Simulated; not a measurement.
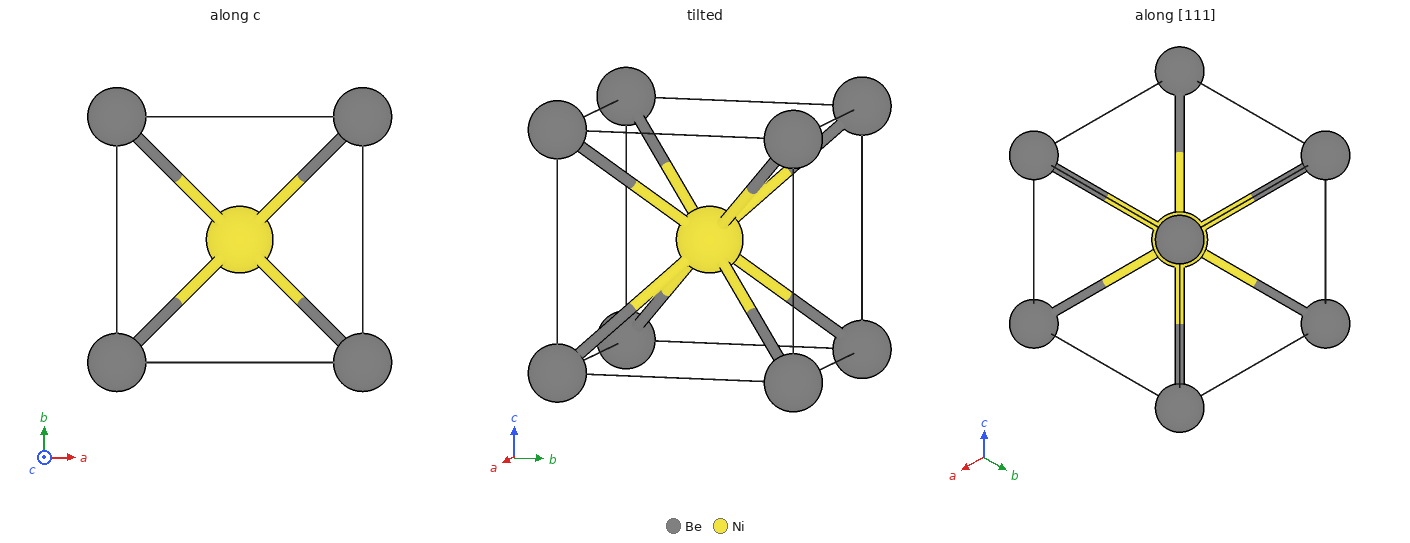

An orthographic ball-and-stick view of the structure, along the c axis, slightly off an axis and along [111]. The box is the conventional unit cell; atoms on or close to its faces, edges and corners are drawn wherever they repeat.

The box has a = 2.587 Å, b = 2.587 Å, c = 2.587 Å, α = 90.00°, β = 90.00°, γ = 90.00°.

> Determine the stoichiometry.

BeNi. The cell holds 1 Be, 1 Ni, counting shared atoms by their share.

> Which space group does it belong to?

Pm-3m (No. 221), with Be on 1a and Ni on 1b.

> Which prototype does it follow?

Caesium chloride (CsCl, B2) type.

> What lies around Ni?

Eight Be in a cubic arrangement at about 2.2 Å. Some metal-metal contacts may not be counted.

> How far does the bonding extend?

The bonds build a three-dimensional framework.

Starting structure: a structure listed in the Materials Project. Earlier steps of the study may have refined or changed the cell and positions. It went into a calculation with the program.

At this level of theory the cell isn't at rest (compressed, at 5 GPa), so its distances can differ from those at equilibrium, the more so the softer the solid.

The PBE single point behind this (2 atoms in its input) took 3.7 s of wall time on one thread (processor not recorded). The program was a development build.
